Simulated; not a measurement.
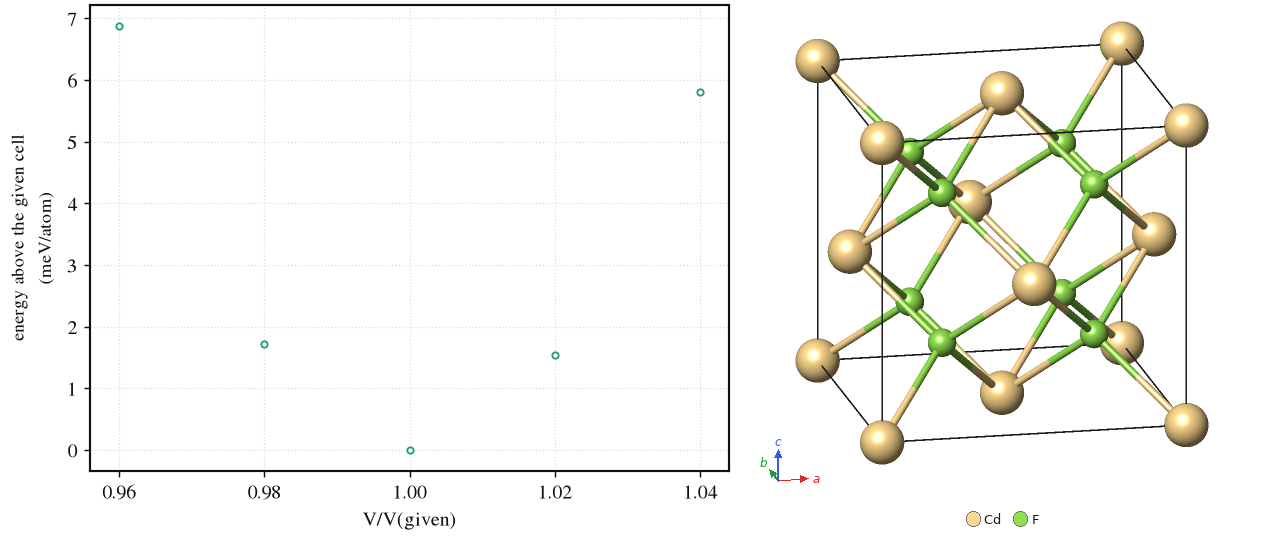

The picture above shows the energy above the given cell against V/V(given) for CdF₂, space group Fm-3m (No. 225). The conventional cell is drawn beside the plot.

Structure:
```yaml
crystal:
  lattice:
    - [0.00000, 2.73810, 2.73810]
    - [2.73810, 0.00000, 2.73810]
    - [2.73810, 2.73810, 0.00000]
  atoms:
    - { symbol: Cd, position: [0.00000, 0.00000, 0.00000] }
    - { symbol: F, position: [0.25000, 0.25000, 0.25000] }
    - { symbol: F, position: [0.75000, 0.75000, 0.75000] }
```

Method: plane-wave density functional theory, PAW datasets, Gaussian smearing 0.05 eV: equation of state, the given zero-pressure cell scaled in volume with shape and atoms relaxed (as far as symmetry leaves them free). Level: revPBE with D4, no spin polarisation. The state reached is without moments.

- exact exchange fraction: 0
- fraction rule: fixed
- exchange screening: 0 1/Å
- wave cutoff: 420 eV
- k mesh: 8×8×8

V(given) is 13.69 Å³/atom.

From this curve and the settings, what does the calculation give for the pressure at the same points?

The pressure falls from 4.14 GPa at V/V(given) 0.96 to −3.28 GPa at 1.04, and changes sign near 1.00.

| V/V(given) | pressure (GPa) |
| --- | --- |
| 0.96 | 4.14 |
| 0.98 | 1.96 |
| 1.00 | 0.01 |
| 1.02 | −1.73 |
| 1.04 | −3.28 |

Time and hardware: 5 of the runs behind this (inputs of 3 atoms) needed 0.65 to 0.67 s of wall time each (median 0.66 s), on 4 threads of Arm Neoverse V1. Launch command: `dft run input.yaml --threads 4 --pin off --max-ram 8192MiB --backend cpu --events-out ev --progress --plain --runs-dir out`. The hosts were shared, and the program was a development build.
